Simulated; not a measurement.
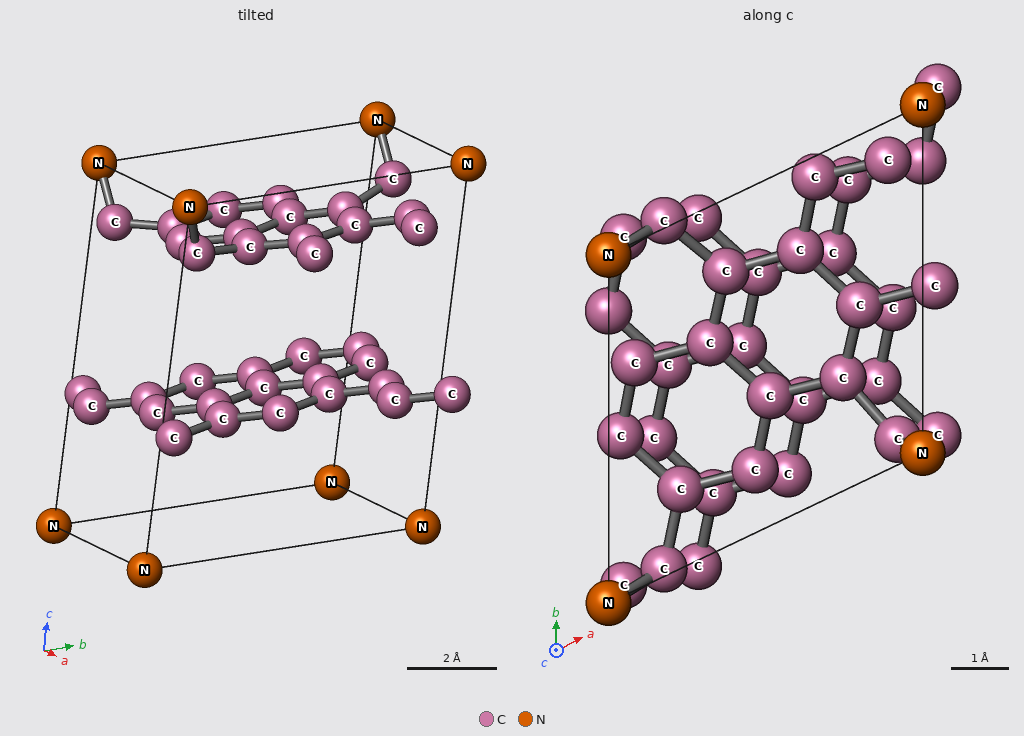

This ball-and-stick model is shown slightly off an axis and along the c axis. The lines enclose the simulation cell; boundary atoms appear with their images.

In words:

The structure is one of C$_{28}$N. Its symmetry is the lowest possible, P1. With Z = 1, the cell contains 28 C, 1 N. About every N there are two C in a bent arrangement at about 1.5 Å. The contacts within bonding distance build C and C14N layers parallel to (001).

Origin of the cell: a structure listed in the Materials Project, repeated into a supercell with a point defect put in. Later steps of the study changed the cell or its atoms. It was run through an electronic-structure code as a DFT input.

Cost: a run of the PBE path search behind this (29 atoms in its input) took 54 min (wall time) on 4 threads of Arm Neoverse V1, with a peak memory of 4.1 GiB. The host was shared, and the program was a development build.
